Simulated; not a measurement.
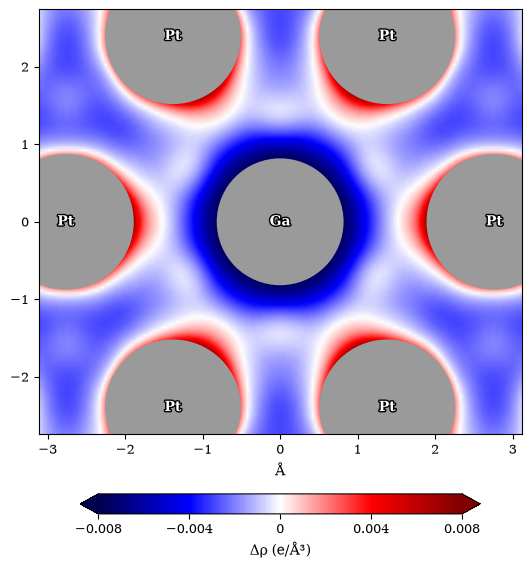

GaPt₃: difference of two self-consistent densities at the same geometry, ρ(r2SCAN) − ρ(PBE), on the (111) plane of the conventional cell. Grey discs cover the cores, where the PAW densities can't be compared. Cores are masked to 0.8 Å (Ga) and 0.9 Å (Pt).

Space group Pm-3m. Spin-orbit coupling, left out here, splits and shifts the levels of such heavy elements, by tenths of an eV up to several eV. The cell comes from a database of computed structures, not from a measurement.

Both runs: unnamed code, scalar-relativistic, plane waves and PAW, same cutoff, k-points and PAW files (made with PBE).

```cif
data_structure
_symmetry_space_group_name_H-M 'P 1'
_symmetry_Int_Tables_number 1
_cell_length_a 3.9099
_cell_length_b 3.9099
_cell_length_c 3.9099
_cell_angle_alpha 90.000
_cell_angle_beta 90.000
_cell_angle_gamma 90.000
_cell_volume 59.77
loop_
_atom_site_label
_atom_site_type_symbol
_atom_site_fract_x
_atom_site_fract_y
_atom_site_fract_z
_atom_site_occupancy
Ga1 Ga 0.00000 0.00000 0.00000 1
Pt1 Pt 0.00000 0.50000 0.50000 1
Pt2 Pt 0.50000 0.50000 0.00000 1
Pt3 Pt 0.50000 0.00000 0.50000 1
```

### What differs between the two levels of theory?

Against PBE, and outside the masked cores, the largest gain lies at the edge of the masked core of Pt, and the largest loss lies at the edge of the masked core of Ga. Bader charges are Ga +0.94 and Pt −0.31 e with PBE and Ga +0.99 and Pt −0.33 e with r2SCAN. Among metals such charges hang on how the charge between the atoms is shared out. At this volume the pressure is 6 GPa with PBE and 0 GPa with r2SCAN.

Timing: of two timed runs behind this (inputs of 4 atoms), the shorter needed 35 s of wall time and the longer 40 s, on one thread of Arm Neoverse V1. Launch command: `dft run input.yaml --threads 1 --pin off --max-ram 2560MiB --backend cpu --events-out ev --progress --plain --runs-dir out`. The hosts were shared, so the times are rough. The program was a development build.
